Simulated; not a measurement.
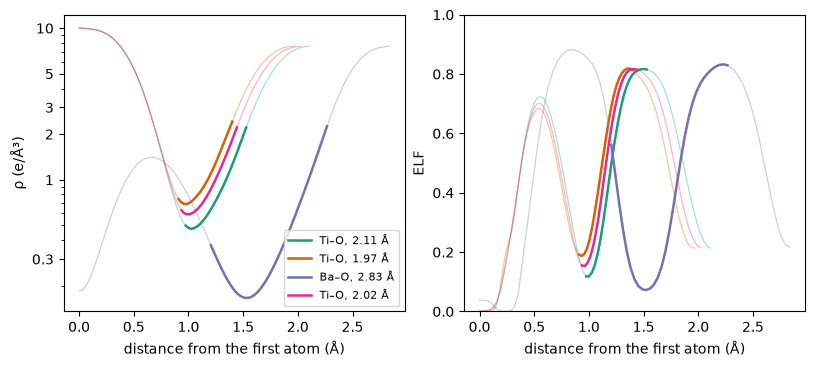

Figure 1: BaTiO$_{3}$. Valence charge density (pseudo) and ELF along straight lines between neighbouring atoms. Thin, pale parts lie inside the atomic spheres.

Space group P4mm; not relaxed (largest force 0.7 eV/Å); computed pressure about −7 GPa in this cell; computed without spin polarisation.

Method: DFT, PAW plane waves, r2SCAN.

The density is the valence pseudo-density of a PAW calculation; it isn't the true density close to the nuclei.

**Compare the contacts.**

Ti–O (2.11 Å): ρ is about 0.48 e/Å³ halfway; the ELF peaks at about 0.80 in the valence shell of O, 0.6 Å from its nucleus, and is about 0.15 at the midpoint (no shared electron pair shows on this line).
Ti–O (1.97 Å): ρ is about 0.69 e/Å³ halfway; the ELF peaks at about 0.80 in the valence shell of O, 0.6 Å from its nucleus, and is about 0.20 at the midpoint (no shared electron pair shows on this line).
Ba–O (2.83 Å): ρ at the midpoint is about 0.19 e/Å³; the ELF is about 0.10 at the midpoint: a closed-shell, largely ionic contact.
Ti–O (2.02 Å): the density is about 0.59 e/Å³ at the midpoint; the ELF peaks at about 0.80 in the valence shell of O, 0.6 Å from its nucleus, and is about 0.20 at the midpoint; no localised pair shows between them.

Run time: the run behind this (10 atoms in its input) needed 82 s of wall time on one thread (processor not recorded). Command: `dft run input.yaml --threads 1 --pin off --max-ram 2560MiB --backend cpu --events-out ev --progress --plain --runs-dir out`. The program was a development build.
